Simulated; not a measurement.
System: Te₂Mo.

```
Te Mo
1.0
     3.55499    0.00000    0.00000
     0.00000    6.15742    0.00000
     0.00000    0.00000   35.03654
Te Mo
8 4
Cartesian
  0.0000 2.0525 15.7924
  1.7775 5.1312 15.7924
  3.4743 2.0525 33.2287
  1.6968 5.1312 33.2287
  0.0807 2.0525 1.8079
  1.8582 5.1312 1.8079
  0.0000 2.0525 19.2442
  1.7775 5.1312 19.2442
  0.0000 0.0000 0.0000
  1.7775 3.0787 0.0000
  0.0000 0.0000 17.5183
  1.7775 3.0787 17.5183
```

Space group C2; a point of a scan over the structure, not its minimum; a cell that goes back to a database of computed crystals (as listed there, or changed since), not necessarily the ambient phase; not relaxed (largest force 1.2 eV/Å); computed without spin polarisation; PAW files of the earlier set (soft_1).

Level of theory: DFT PBE, scalar-relativistic, plane waves, PAW.

**What can the converged valence pseudo-density and electron localisation function tell about the bonding?**

Te–Mo (2.68 Å): ρ is about 0.48 e/Å³ halfway; the ELF is about 0.55 at the midpoint.
Te–Mo (2.74 Å): ρ at the midpoint is about 0.44 e/Å³; the ELF peaks at about 0.65 in the valence shell of Te, 1.2 Å from its nucleus, and is about 0.55 at the midpoint.

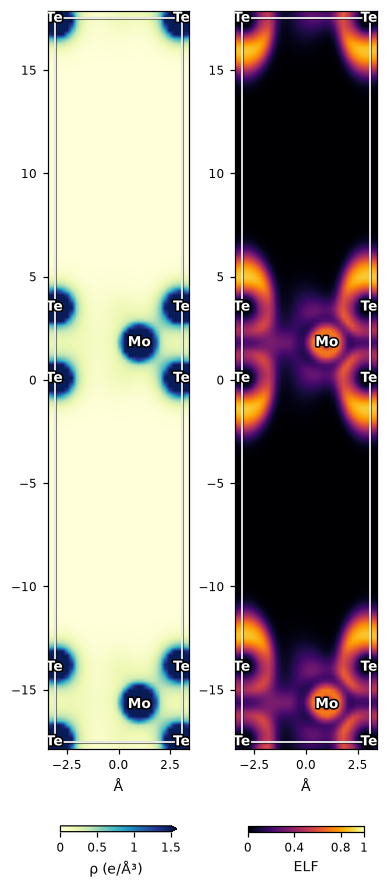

Computed valence pseudo-density and electron localisation function on the (100) plane of the conventional cell, in this order. 

Core electrons are frozen (PAW), and the valence fields are smoothed inside the atomic spheres.

Time and hardware: the PBE single point behind this (6 atoms in its input) took 61 s of wall time on 2 threads of Arm Neoverse N1, with a peak memory of 0.78 GiB. Launch command: `dft run input.yaml --threads 2 --pin off --max-ram 4096MiB --backend cpu --events-out ev --progress --plain --runs-dir out`. The host was shared, and the program was a development build.
